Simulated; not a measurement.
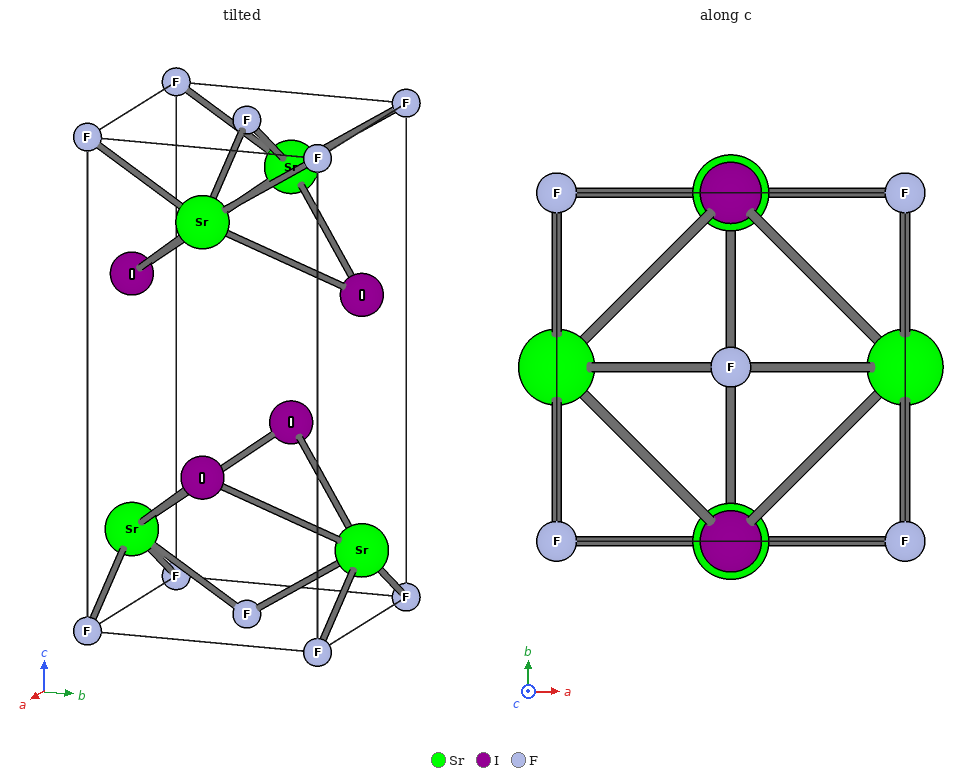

This ball-and-stick model is shown slightly off an axis and along the c axis. The edges of the conventional unit cell are marked.

SrIF, PbFCl type, space group P4/nmm (No. 129), a = 4.247 Å, b = 4.247 Å, c = 8.768 Å, α = 90.00°, β = 90.00°, γ = 90.00°. The model was built from a structure listed in the Materials Project. Earlier steps of the study, as a rule a relaxation of our own, may have changed the cell and positions, so they can lie some per cent off the listed ones. The program was used for an electronic-structure calculation on it.

This one geometry was computed with an electronic-structure code (DFT, plane waves, PAW) at six levels of theory: LDA, HSE06, dielectric-dependent PBE0 (fraction 1/eps_inf of PBE), r2SCAN, PBE and PBE0.

Which level gives the highest pressure at this volume, and what does that say about its equilibrium volume?

Highest: PBE (1.9 GPa), which points to the largest equilibrium volume. Lowest, with the smallest volume: LDA (-2.7 GPa). Levels within 0.5 GPa of each other can't be told apart.

How does the band gap change with the level of theory?

LDA: a gap of 4.10 eV, direct; PBE: a gap of 4.46 eV, direct; r2SCAN: a gap of 5.01 eV, direct; HSE06: a gap of 5.53 eV, direct; PBE0: a gap of 6.23 eV, direct; dielectric-dependent PBE0 (fraction 1/eps_inf of PBE): a gap of 6.43 eV, direct.

Collect the results in a table.

| level | cutoff (eV) | k-mesh of the run's cell | gap (eV) | pressure (GPa) |
| --- | --- | --- | --- | --- |
| LDA | 420 | 6×6×4 | 4.10 | -2.7 |
| HSE06 | 420 | 4×4×2 | 5.53 | 1.1 |
| dielectric-dependent PBE0 (fraction 1/eps_inf of PBE) | 420 | 4×4×2 | 6.43 | 0.9 |
| r2SCAN | 500 | 6×6×4 | 5.01 | 0.9 |
| PBE | 420 | 6×6×4 | 4.46 | 1.9 |
| PBE0 | 420 | 4×4×2 | 6.23 | 1.0 |

Gaps are taken on the k-mesh, the band path or extra points of each run.

Run times: 6 timed runs behind this (inputs of 6 atoms) needed 4 to 82 s of wall time each (median 32 s), on 4 threads of Arm Neoverse V1. Among them: LDA single point, 4 s; PBE band structure, 6.9 s; r2SCAN single point, 7.4 s; HSE06 single point, 57 s; PBE0 single point, 57 s. Launch command: `dft run input.yaml --threads 4 --pin off --max-ram 5529MiB --backend cpu --events-out ev --progress --plain --runs-dir out`. Each time covers all that its run computed. The hosts were shared, and the program was a development build.
